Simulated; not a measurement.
## TiSi: 6 runs along one coordinate

System: TiSi (Pm, 8 atoms in the cell).
Method: DFT PBEsol, scalar-relativistic, plane waves, PAW, no spin polarisation.

The 6 runs differ only in the geometry, by a shift of atoms along one path in a fixed cell. The shift s is measured from run 4: Ti1 moves along the Cartesian direction (0.00, 0.00, 1.00). The structure derives from a Materials Project entry.

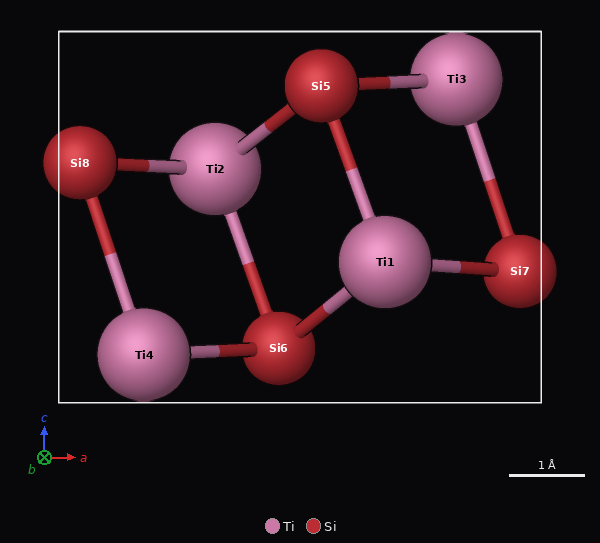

Figure 1. The structure of run 4 (ball-and-stick view of the cell of the calculation, along the b axis; atoms are numbered from 1 in the order of the input). An atom can appear more than once, as a periodic image.

## Input of run 4
```yaml
crystal:
  lattice:
    - [6.451812862, 0.0, 0.0]
    - [0.0, 3.6224438893, 0.0]
    - [0.0, 0.0, 4.9637974124]
  atoms:
    - { symbol: Ti, position: [0.6761122807, 0.25, 0.3786449672] }
    - { symbol: Ti, position: [0.3238877193, 0.75, 0.6294133794] }
    - { symbol: Ti, position: [0.8238877193, 0.75, 0.8705866206] }
    - { symbol: Ti, position: [0.1761122807, 0.25, 0.1294133794] }
    - { symbol: Si, position: [0.54412113, 0.25, 0.8536272412] }
    - { symbol: Si, position: [0.45587887, 0.75, 0.1463727588] }
    - { symbol: Si, position: [0.95587887, 0.75, 0.3536272412] }
    - { symbol: Si, position: [0.04412113, 0.25, 0.6463727588] }
basis:
  ecutwfc: 420
kpoints:
  mp_grid: { grid: [6, 12, 8] }
hamiltonian:
  xc: pbesol
scf:
  occupations: { method: gaussian, width: 0.15 }
output:
  forces: true
  stress: true
  eigenvalues: true
```

Command:
```bash
dft run input.yaml --threads 2 --pin off --max-ram 5120MiB --backend cpu --events-out ev --progress --plain --runs-dir out
```

Lattice vectors (Å) and fractional positions of run 4:
```
   6.451813    0.000000    0.000000
   0.000000    3.622444    0.000000
   0.000000    0.000000    4.963797
Ti  0.676112  0.250000  0.378645
Ti  0.323888  0.750000  0.629413
Ti  0.823888  0.750000  0.870587
Ti  0.176112  0.250000  0.129413
Si  0.544121  0.250000  0.853627
Si  0.455879  0.750000  0.146373
Si  0.955879  0.750000  0.353627
Si  0.044121  0.250000  0.646373
```

Run 5 differs from it as follows:
```diff
-    - { symbol: Ti, position: [0.6761122807, 0.25, 0.3786449672] }
+    - { symbol: Ti, position: [0.6761122807, 0.25, 0.3867033138] }
```

## Results, with one run withheld

```tsv
run	shift s of Ti1 (Å)	free energy per atom, from the lowest run given (meV)	pressure (GPa)	force along the path (eV/Å)
1	−0.1400	7.16	0.23	1.181
2	−0.1000	2.41	0.09	0.716
3	−0.0600	0.00	0.02	0.247
4	0.0000	0.84	0.04	−0.476
5	0.0400	?	?	?
6	0.0600	7.23	0.22	−1.233
```

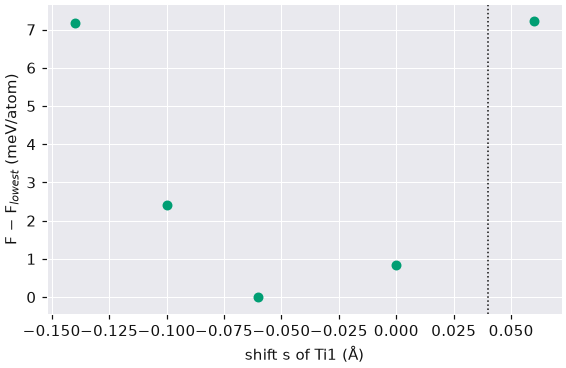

Figure 2. Free energy per atom of the runs given; the dotted line marks run 5.

What should run 5 give?

A cubic polynomial in the coordinate, fitted to the 5 runs given, misses them by at most 0.01 meV per atom. With x = s + 0.0480, it reads F = −0.26996 − 13.091 x + 748.62 x² + 143.92 x³ (meV per atom). At run 5 it gives 4.47 meV per atom, and the run itself gives 4.47. The slope of the fit gives a force −dF/ds of −0.976 eV/Å along the path (summed over the atoms that move), and the printed forces give −0.976 eV/Å. The fit has its minimum at s = −0.0393 Å.

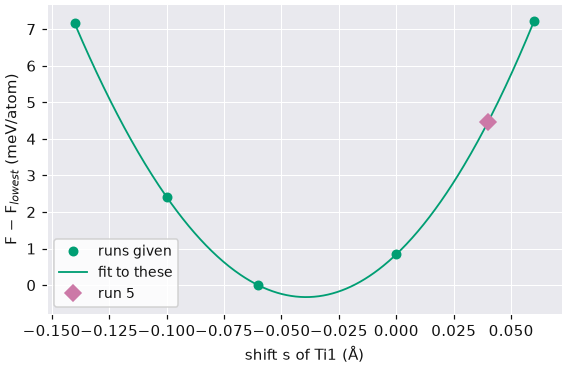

Figure 3. The fit and the withheld run.

## Output, shortened to warnings, some set-up lines, iterations and results (run 5)
```
Basis set: ecut = 420 eV, 2265 PW (Γ), exchange–correlation on 90×50×72 points (8 copies of the dense FFT grid, shifted against one another)
Symmetry: 2 space group operations
k-points: 182 of 576 (time reversal used)
Initial density: superposition of atomic densities (neutral atoms: chi_scale 0, normalization atom), corrected by the library's trained network
[...]
SCF iter   1: F=—  HF=-12388.375715 eV  |F-HF|=—  |Δ(HF+E_count)|=         —  Δρ=5.11e-3  dr2=3.12e-2  ethr=1.77e-3  ⟨swp⟩=5.9  Hψ=30141  notcnv=0
SCF iter   2: F=—  HF=-12388.367845 eV  |F-HF|=—  |Δ(HF+E_count)|=   7.87e-3  Δρ=2.77e-3  dr2=1.09e-2  ethr=4.87e-5  ⟨swp⟩=1.8  Hψ=9209  notcnv=0
SCF iter   3: F=—  HF=-12388.364583 eV  |F-HF|=—  |Δ(HF+E_count)|=   3.26e-3  Δρ=4.38e-4  dr2=3.60e-4  ethr=1.71e-5  ⟨swp⟩=2.0  Hψ=9789  notcnv=0
SCF iter   4: F=—  HF=-12388.364469 eV  |F-HF|=—  |Δ(HF+E_count)|=   1.14e-4  Δρ=1.21e-4  dr2=2.02e-5  ethr=5.62e-7  ⟨swp⟩=2.0  Hψ=9856  notcnv=0
SCF iter   5: F=—  HF=-12388.364466 eV  |F-HF|=—  |Δ(HF+E_count)|=   3.63e-6  Δρ=4.40e-5  dr2=2.84e-6  ethr=3.16e-8  ⟨swp⟩=2.0  Hψ=9885  notcnv=0  defer=3
SCF iter   6: F=—  HF=-12388.364465 eV  |F-HF|=—  |Δ(HF+E_count)|=   6.06e-7  Δρ=1.43e-5  dr2=2.50e-7  ethr=4.44e-9  ⟨swp⟩=3.0  Hψ=13756  notcnv=0  defer=3
SCF iter   7: F=-12388.364465 eV  HF=-12388.364465 eV  |F-HF|=1.45e-9  |Δ(HF+E_count)|=   6.12e-8  Δρ=2.33e-6  dr2=5.54e-9  ethr=1.56e-10  ⟨swp⟩=9.3  Hψ=29668  notcnv=0
SCF 1 converged in 7 iterations: F = -12388.364465 eV  dr2 = 5.54e-9
SCF converged after 7 iterations
Free energy (F): -12388.364465 eV
Harris-Foulkes:  -12388.364465 eV  (|F-HF|=1.45e-9)
Internal energy: -12388.339100 eV  (E = F + TS)
E sigma→0 (E₀):  -12388.351782 eV
Entropy (-TS):   -0.025365 eV (-3.171 meV/atom)
Fermi energy:    13.143165 eV
--- Per-component energies (eV) ---
  E_band       = -527.943781
  E_kinetic    = 1269.305244
  E_local      = -3677.288362  (includes V_loc(G=0)·N_el)
  E_nonlocal   = 141.747871
  E_hartree    = 1559.762231
  E_xc         = -616.672770
  E_vxc        = -687.961570  (∫ρ·V_xc dr)
  E_paw        = -6086.910692  (= ΣΔE_a)
  E_vpaw       = -693.272434  (= ΣTr[D̂ρ^β])
  E_aug_tail   = 0.000454  (compensation charges beyond the density's cutoff)
  E_ewald      = -4978.966857
  E_core_change = 0.683780  (= ΣΔE_core)
  E_smearing   = -0.025365  (= −TS)
  E_closure    = -0.000000  (closes the sum)
  Σ components = -12388.364465   (vs F -12388.364465, Δ=0.00e0)
--- Forces (eV/Å), atoms counted from 1 ---
  atom   1  Ti    -0.10345299     0.00000000    -0.97598101
  atom   2  Ti     0.04155465     0.00000000     0.07310879
  atom   3  Ti     0.00830619     0.00000000     0.11169061
  atom   4  Ti    -0.03425101     0.00000000     0.05290860
  atom   5  Si    -0.09173877     0.00000000     0.49043788
  atom   6  Si     0.15857820     0.00000000     0.15698582
  atom   7  Si    -0.04236573     0.00000000     0.02307556
  atom   8  Si     0.06336868     0.00000000     0.06777365
  max |Σ_I F_I| component: 7.77e-7 eV/Å
--- Stress (GPa, compression-positive) ---
        0.373228       0.000000      -0.655919
        0.000000      -0.588044       0.000000
       -0.655919       0.000000       0.644030
  P = ⅓ Tr σ = 0.1431 GPa (1.431 kbar)
```

Run times: 6 timed runs behind this (PBEsol single point; inputs of 8 atoms) took 72 to 73 s of wall time each (median 73 s), on 2 threads of Arm Neoverse N1. The hosts were shared, and the program was a development build.
